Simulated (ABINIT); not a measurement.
# WS2 (Tungstenite) (P6_3/mmc) in ABINIT: reference runs

Reference runs on WS2 (Tungstenite): the cell as given.

Program: ABINIT 10.8.3 (patched build). These are calculated values, not measurements. Logs are shortened: lines on timing, memory, paths and dates and some standing lists are left out, and cuts for length are marked. The log counts tension as positive stress, the text compression.

## Step 1: The crystal as given

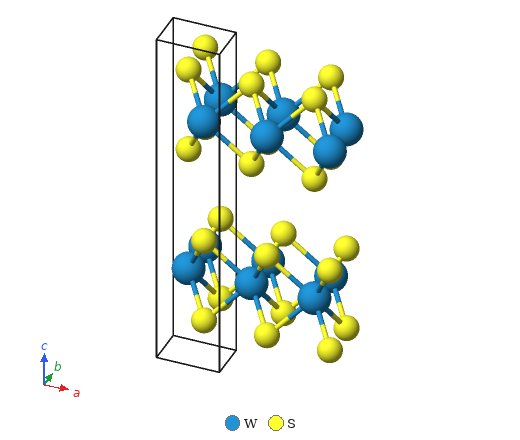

The structure, seen slightly off an axis (tungsten blue, sulfur yellow).

## Step 2: Single point, PBEsol

Contents of run.abi:

```
# Pseudopotentials
pp_dirpath "./"
pseudos "W.upf, S.upf"

# Structure
acell 3.18 3.18 12.5 Angstrom
rprim
     1.0000000000     0.0000000000     0.0000000000
    -0.5000000000     0.8660254038     0.0000000000
     0.0000000000     0.0000000000     1.0000000000
ntypat 2
znucl 74 16
natom 6
typat 1 1 2 2 2 2
xred
     0.6666666667     0.3333333333     0.7500000000
     0.3333333333     0.6666666667     0.2500000000
     0.6666666667     0.3333333333     0.3750000000
     0.3333333333     0.6666666667     0.8750000000
     0.6666666667     0.3333333333     0.1250000000
     0.3333333333     0.6666666667     0.6250000000

# Plane-wave basis
ecut 1006.821291 eV

# k points
kptopt 1
ngkpt 10 10 3
nshiftk 1
shiftk 0.0 0.0 0.0

# Exchange and correlation
ixc -116133

# Bands and occupations
nband 32
occopt 3
tsmear 0.00183747

# SCF cycle
nstep 100
tolvrs 1.0e-10

# Output
iomode 3
prtwf 0
prtden 0
prteig 0
prtebands 0
```

Potentials or basis: PseudoDojo NC SR PBEsol v0.4.1 standard.

Launch:

```bash
abinit run.abi > log 2>&1
```

run.abo:

```text
.Version 10.8.3 of ABINIT
 Symmetries : space group P6_3/m m c (#194); Bravais hP (primitive hexag.)
================================================================================
 Values of the parameters that define the memory need of the present run
     intxc =       0    ionmov =       0      iscf =       7    lmnmax =       8
     lnmax =       8     mgfft =     135  mpssoang =       4    mqgrid =    6469
     natom =       6  nloc_mem =       1    nspden =       1   nspinor =       1
    nsppol =       1      nsym =      24    n1xccc =    2501    ntypat =       2
    occopt =       3   xclevel =       2
       mpw =        7964          nfft =      174960          nkpt =          28
================================================================================
================================================================================

--------------------------------------------------------------------------------
------------- Echo of variables that govern the present computation ------------
--------------------------------------------------------------------------------
 -outvars: echo values of preprocessed input variables --------
            acell      6.0093290804E+00  6.0093290804E+00  2.3621576574E+01 Bohr
              amu      1.83850000E+02  3.20660000E+01
             ecut      3.70000000E+01 Hartree
              ixc     -116133
         kptrlatt       10    0    0      0   10    0      0    0    3
          kptrlen      6.00932908E+01
            natom           6
            nband          32
            ngfft          36      36     135
             nkpt          28
            nstep         100
             nsym          24
           ntypat           2
           occopt           3
           prtden           0
        prtebands           0
           prteig           0
            prtwf           0
            rprim      1.0000000000E+00  0.0000000000E+00  0.0000000000E+00
                      -5.0000000000E-01  8.6602540380E-01  0.0000000000E+00
                       0.0000000000E+00  0.0000000000E+00  1.0000000000E+00
          spgroup         194
           tolvrs      1.00000000E-10
           tsmear      1.83747000E-03 Hartree
            typat      1  1  2  2  2  2
           xangst      1.5900000000E+00  9.1798692803E-01  9.3750000000E+00
                      -4.5160781157E-16  1.8359738561E+00  3.1250000000E+00
                       1.5900000000E+00  9.1798692803E-01  4.6875000000E+00
                      -4.5160781157E-16  1.8359738561E+00  1.0937500000E+01
                       1.5900000000E+00  9.1798692803E-01  1.5625000000E+00
                      -4.5160781157E-16  1.8359738561E+00  7.8125000000E+00
            xcart      3.0046645402E+00  1.7347438811E+00  1.7716182430E+01
                      -8.5341508018E-16  3.4694877623E+00  5.9053941435E+00
                       3.0046645402E+00  1.7347438811E+00  8.8580912152E+00
                      -8.5341508018E-16  3.4694877623E+00  2.0668879502E+01
                       3.0046645402E+00  1.7347438811E+00  2.9526970717E+00
                      -8.5341508018E-16  3.4694877623E+00  1.4763485359E+01
             xred      6.6666666667E-01  3.3333333333E-01  7.5000000000E-01
                       3.3333333333E-01  6.6666666667E-01  2.5000000000E-01
                       6.6666666667E-01  3.3333333333E-01  3.7500000000E-01
                       3.3333333333E-01  6.6666666667E-01  8.7500000000E-01
                       6.6666666667E-01  3.3333333333E-01  1.2500000000E-01
                       3.3333333333E-01  6.6666666667E-01  6.2500000000E-01
            znucl       74.00000   16.00000

================================================================================

 chkinp: Checking input parameters for consistency.

================================================================================
== DATASET  1 ==================================================================

--- !DatasetInfo
iteration_state: {dtset: 1, }
dimensions: {natom: 6, nkpt: 28, mband: 32, nsppol: 1, nspinor: 1, nspden: 1, mpw: 7964, }
cutoff_energies: {ecut:  37.0, pawecutdg:  -1.0, }
electrons: {nelect:   5.20000000E+01, charge:   0.00000000E+00, occopt:   3.00000000E+00, tsmear:   1.83747000E-03, }
meta: {optdriver: 0, ionmov: 0, optcell: 0, iscf: 7, paral_kgb: 0, }
...

 Real(R)+Recip(G) space primitive vectors, cartesian coordinates (Bohr,Bohr^-1):
 R(1)=  6.0093291  0.0000000  0.0000000  G(1)=  0.1664079  0.0960757  0.0000000
 R(2)= -3.0046645  5.2042316  0.0000000  G(2)=  0.0000000  0.1921513  0.0000000
[... 85 lines left out ...]
 ------------------------------------------------
 Atom  Sphere_radius  Integrated_density
    1        2.00000         10.16366125
    2        2.00000         10.16366125
    3        2.00000          3.93782914
    4        2.00000          3.94189749
    5        2.00000          3.94189749
    6        2.00000          3.93782914
================================================================================

 ----iterations are completed or convergence reached----

 Mean square residual over all n,k,spin=   66.161E-07; max=  22.330E-04
 reduced coordinates (array xred) for    6 atoms
       0.666666666667      0.333333333333      0.750000000000
       0.333333333333      0.666666666667      0.250000000000
       0.666666666667      0.333333333333      0.375000000000
       0.333333333333      0.666666666667      0.875000000000
       0.666666666667      0.333333333333      0.125000000000
       0.333333333333      0.666666666667      0.625000000000
 rms dE/dt=  3.2743E-02; max dE/dt=  6.9459E-02; dE/dt below (all hartree)
    1       0.000000000000     -0.000000000000      0.000000000000
    2      -0.000000000000      0.000000000000      0.000000000000
    3       0.000000000000     -0.000000000000      0.069458863209
    4       0.000000000000      0.000000000000      0.069458863209
    5       0.000000000000      0.000000000000     -0.069458863209
    6       0.000000000000     -0.000000000000     -0.069458863209

 cartesian coordinates (angstrom) at end:
    1      1.59000000000000     0.91798692802800     9.37500000000000
    2     -0.00000000000000     1.83597385605600     3.12500000000000
    3      1.59000000000000     0.91798692802800     4.68750000000000
    4     -0.00000000000000     1.83597385605600    10.93750000000000
    5      1.59000000000000     0.91798692802800     1.56250000000000
    6     -0.00000000000000     1.83597385605600     7.81250000000000

 cartesian forces (hartree/bohr) at end:
    1     -0.00000000000000    -0.00000000000000    -0.00000000000000
    2      0.00000000000000    -0.00000000000000    -0.00000000000000
    3      0.00000000000000     0.00000000000000    -0.00294048379845
    4      0.00000000000000    -0.00000000000000    -0.00294048379845
    5      0.00000000000000    -0.00000000000000     0.00294048379845
    6     -0.00000000000000     0.00000000000000     0.00294048379845
 frms,max,avg= 1.3861574E-03 2.9404838E-03   0.000E+00  0.000E+00  0.000E+00 h/b

 cartesian forces (eV/Angstrom) at end:
    1     -0.00000000000000    -0.00000000000000    -0.00000000000000
    2      0.00000000000000    -0.00000000000000    -0.00000000000000
    3      0.00000000000000     0.00000000000000    -0.15120575639967
    4      0.00000000000000    -0.00000000000000    -0.15120575639967
    5      0.00000000000000    -0.00000000000000     0.15120575639967
    6     -0.00000000000000     0.00000000000000     0.15120575639967
 frms,max,avg= 7.1279077E-02 1.5120576E-01   0.000E+00  0.000E+00  0.000E+00 e/A
 length scales=  6.009329080387  6.009329080387 23.621576573847 bohr
              =  3.180000000000  3.180000000000 12.500000000000 angstroms
 Fermi (or HOMO) energy (hartree) =   0.34941   Average Vxc (hartree)=  -0.41029
 Eigenvalues (hartree) for nkpt=  28  k points:
 kpt#   1, nband= 32, wtk=  0.00333, kpt=  0.0000  0.0000  0.0000 (reduced coord)
  -2.41068   -2.41068   -1.09667   -1.09667   -1.09072   -1.09072   -1.09072   -1.09072
  -0.23880   -0.23192   -0.18057   -0.16720    0.05566    0.08990    0.19615    0.20177
   0.20177    0.20218    0.20218    0.24715    0.24715    0.24872    0.24872    0.27483
   0.29042    0.33170    0.41408    0.41419    0.41433    0.41460    0.41821    0.41874
      occupation numbers for kpt#   1
   2.00000    2.00000    2.00000    2.00000    2.00000    2.00000    2.00000    2.00000
   2.00000    2.00000    2.00000    2.00000    2.00000    2.00000    2.00000    2.00000
   2.00000    2.00000    2.00000    2.00000    2.00000    2.00000    2.00000    2.00000
   2.00000    1.99987    0.00000    0.00000    0.00000    0.00000    0.00000    0.00000
 prteigrs : prtvol=0 or 1, do not print more k-points.

--- !EnergyTerms
iteration_state     : {dtset: 1, }
comment             : Components of total free energy in Hartree
kinetic             :  5.61253610952273E+01
hartree             :  5.34334257442986E+01
xc                  : -4.55932349059192E+01
Ewald energy        : -1.17148133687279E+02
psp_core            :  4.07565748831142E+00
local_psp           : -1.78179339446178E+02
non_local_psp       :  3.13570303063483E+01
internal            : -1.95929233405191E+02
'-kT*entropy'       : -2.28342583602502E-08
total_energy        : -1.95929233428025E+02
total_energy_eV     : -5.33150604768896E+03
band_energy         : -1.88399110285691E+01
...

 Cartesian components of stress tensor (hartree/bohr^3)
  sigma(1 1)=  1.19517318E-04  sigma(3 2)=  0.00000000E+00
  sigma(2 2)=  1.19517317E-04  sigma(3 1)=  0.00000000E+00
  sigma(3 3)=  3.81472761E-05  sigma(2 1)=  0.00000000E+00

-Cartesian components of stress tensor (GPa)         [Pressure= -2.7183E+00 GPa]
- sigma(1 1)=  3.51632088E+00  sigma(3 2)=  0.00000000E+00
- sigma(2 2)=  3.51632088E+00  sigma(3 1)=  0.00000000E+00
- sigma(3 3)=  1.12233161E+00  sigma(2 1)=  0.00000000E+00

== END DATASET(S) ==============================================================
================================================================================

 -outvars: echo values of variables after computation  --------
            acell      6.0093290804E+00  6.0093290804E+00  2.3621576574E+01 Bohr
           etotal     -1.9592923343E+02
            fcart     -3.1365425840E-28 -8.6232557390E-30 -0.0000000000E+00
                       2.2403875600E-28 -1.1210232461E-28 -0.0000000000E+00
                       4.4807751200E-29  9.4855813129E-29 -2.9404837985E-03
                       4.4807751200E-29 -8.6232557390E-30 -2.9404837985E-03
                       4.4807751200E-29 -8.6232557390E-30  2.9404837985E-03
                      -4.4807751200E-29  4.3116278695E-29  2.9404837985E-03
            rprim      1.0000000000E+00  0.0000000000E+00  0.0000000000E+00
                      -5.0000000000E-01  8.6602540380E-01  0.0000000000E+00
                       0.0000000000E+00  0.0000000000E+00  1.0000000000E+00
           strten      1.1951731762E-04  1.1951731741E-04  3.8147276073E-05
                       0.0000000000E+00  0.0000000000E+00  0.0000000000E+00
           xangst      1.5900000000E+00  9.1798692803E-01  9.3750000000E+00
                      -4.5160781157E-16  1.8359738561E+00  3.1250000000E+00
                       1.5900000000E+00  9.1798692803E-01  4.6875000000E+00
                      -4.5160781157E-16  1.8359738561E+00  1.0937500000E+01
                       1.5900000000E+00  9.1798692803E-01  1.5625000000E+00
                      -4.5160781157E-16  1.8359738561E+00  7.8125000000E+00
             xred      6.6666666667E-01  3.3333333333E-01  7.5000000000E-01
                       3.3333333333E-01  6.6666666667E-01  2.5000000000E-01
                       6.6666666667E-01  3.3333333333E-01  3.7500000000E-01
                       3.3333333333E-01  6.6666666667E-01  8.7500000000E-01
                       6.6666666667E-01  3.3333333333E-01  1.2500000000E-01
                       3.3333333333E-01  6.6666666667E-01  6.2500000000E-01
 Calculation completed.
```

Run time: 5.6 min. Hardware: 1 thread of Arm Neoverse V2, shared host; peak memory 0.21 GiB.

Results:

- Free energy: -5331.5060 eV
- Pressure: -2.7 GPa
- Largest force: 0.151 eV/Å
- Band gap on the k mesh: 1.08 eV, indirect (least direct gap 2.07 eV)
- Valence electrons inside the program's atomic spheres: W 10.16; S 3.94

Forces on the atoms (eV/Å):
```
W    0.000  0.000  0.000
W    0.000  0.000  0.000
S    0.000  0.000 -0.151
S    0.000  0.000 -0.151
S    0.000  0.000  0.151
S    0.000  0.000  0.151
```

Stress tensor (GPa, compression positive):
```
-3.52  0.00  0.00
 0.00 -3.52  0.00
 0.00  0.00 -1.12
```

Levels at points of the mesh, in eV from the valence-band top:
```csv
k point,band 24,band 25,band 26,band 27,band 28,band 29
"(0.00, 0.00, 0.00)",-1.55,-1.12,0.00,2.24,2.24,2.25
"(0.50, 0.00, 0.00)",-1.83,-1.68,-1.52,2.19,2.23,2.53
```

Caveat: spin-orbit coupling is left out, which moves the levels of the heavy elements; an odd mesh through Γ misses points on the zone boundary, where band edges often lie; this functional lacks dispersion, which binds the layers, so the pressure and a relaxed spacing across them are unreliable.
